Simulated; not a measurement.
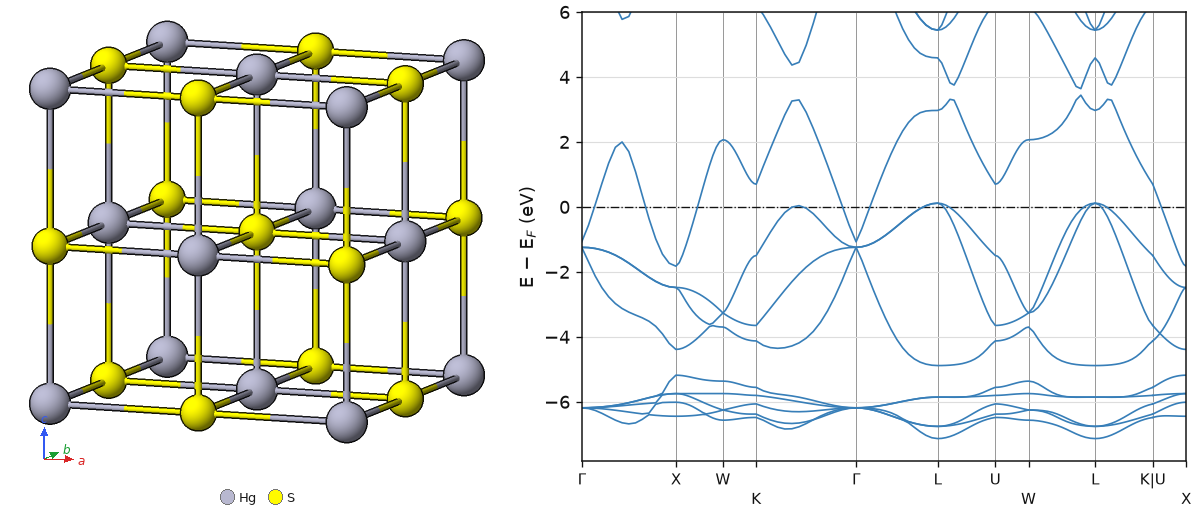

Band structure, beside the structure. Energies are counted from the Fermi level.

The material is rocksalt HgS, space group Fm-3m (No. 225), 2 atoms in the primitive cell; cubic a = 5.582 Å.

Computed with an electronic-structure code: LDA, built-in PAW, no spin polarisation, no spin-orbit coupling, 8×8×8 k mesh, 420 eV cutoff, Fermi-Dirac smearing of 0.05 eV.

Question: Metal, semiconductor or insulator?

Answer: A metal: bands cross the Fermi level along this path.

Spin-orbit coupling is left out, which matters for Hg. The PAW data sets were made with another functional. The k mesh is thin for a metal, so its Fermi level is uncertain. The cell is at −7 GPa in this functional. The usual form of HgS is cinnabar. Bands are joined in order of energy, so crossings between the computed points show as kinks or gaps.

A run of the LDA band structure behind this (2 atoms in its input) took 4.1 s (wall time) on one thread of Intel Xeon at 2.3 GHz, with a peak memory of 0.34 GiB. The host was shared, so the time is rough. The program was a development build.
